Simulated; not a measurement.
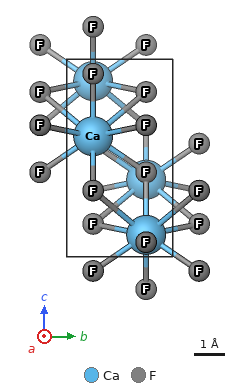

Starting structure of a crystal of CaF₂ (set up in Pnma). A ball-and-stick model of the cell of the calculation, seen along the a axis.

Case: uniaxial strain along c of -4.0 %; a, b and atoms relaxed.

These are results of DFT r2SCAN, scalar-relativistic, plane waves, PAW, not measurements.

The input:
```yaml
crystal:
  lattice:
    - [5.9866891844, 0.0, 0.0]
    - [0.0, 3.5975609853, 0.0]
    - [0.0, 0.0, 6.692387921]
  atoms:
    - { symbol: Ca, position: [0.2481867264, 0.25, 0.8898671919] }
    - { symbol: Ca, position: [0.7518132736, 0.75, 0.1101328081] }
    - { symbol: Ca, position: [0.7481867264, 0.25, 0.6101328081] }
    - { symbol: Ca, position: [0.2518132736, 0.75, 0.3898671919] }
    - { symbol: F, position: [0.4778986359, 0.25, 0.1654786519] }
    - { symbol: F, position: [0.5221013641, 0.75, 0.8345213481] }
    - { symbol: F, position: [0.9778986359, 0.25, 0.3345213481] }
    - { symbol: F, position: [0.0221013641, 0.75, 0.6654786519] }
    - { symbol: F, position: [0.6420596558, 0.75, 0.4270550537] }
    - { symbol: F, position: [0.3579403442, 0.25, 0.5729449463] }
    - { symbol: F, position: [0.1420596558, 0.75, 0.0729449463] }
    - { symbol: F, position: [0.8579403442, 0.25, 0.9270550537] }
basis:
  ecutwfc: 500
kpoints:
  mp_grid: { grid: [4, 6, 4] }
hamiltonian:
  xc: r2scan
scf:
  occupations: { method: gaussian, width: 0.02 }
output:
  forces: true
  stress: true
  eigenvalues: true
relax:
  adjacent_minimum: "off"
  f_tol: 0.008
  max_steps: 40
  cell: { stress_tol: 0.015, fix: [c, angles] }
```

Run as
```bash
dft run input.yaml --threads 2 --pin off --max-ram 5120MiB --backend cpu --events-out ev --progress --plain --runs-dir out
```

Question: What does the optimiser find from here?

Answer: The largest moves relative to the cell, 0.013 Å, are those of Ca1, Ca2, Ca3 and Ca4. Ca1 goes along [−1 0 1]. Largest moves by element: Ca 0.013 Å, F 0.007 Å. The volume changes by +0.8 %, with a 5.987 → 5.995 Å (+0.1 %), b 3.598 → 3.622 Å (+0.7 %), c unchanged at 6.692 Å. Among the contacts that change: Ca1–F6 2.462 → 2.483 Å, Ca1–F10 2.220 → 2.238 Å, Ca1–F12 2.350 → 2.341 Å, Ca1–F8 2.706 → 2.711 Å. The space group stays Pnma (No. 62). After 4 accepted moves (5 points after the start) the energy has fallen by 0.6 meV per atom. The largest force component goes from 0.086 to 0.00014 eV/Å. The pressure goes from 2.60 to 1.74 GPa. The SCF was repeated once at an unchanged geometry on a basis and grid sized afresh for the cell, which shifted the energy by 0.1 meV per atom at most.

The r2SCAN cell relaxation behind this (12 atoms in its input) took 53 s on 2 threads of Intel Xeon 6975P-C (Granite Rapids), with a peak memory of 0.85 GiB. The host was shared, so the time is rough. The program was a development build.
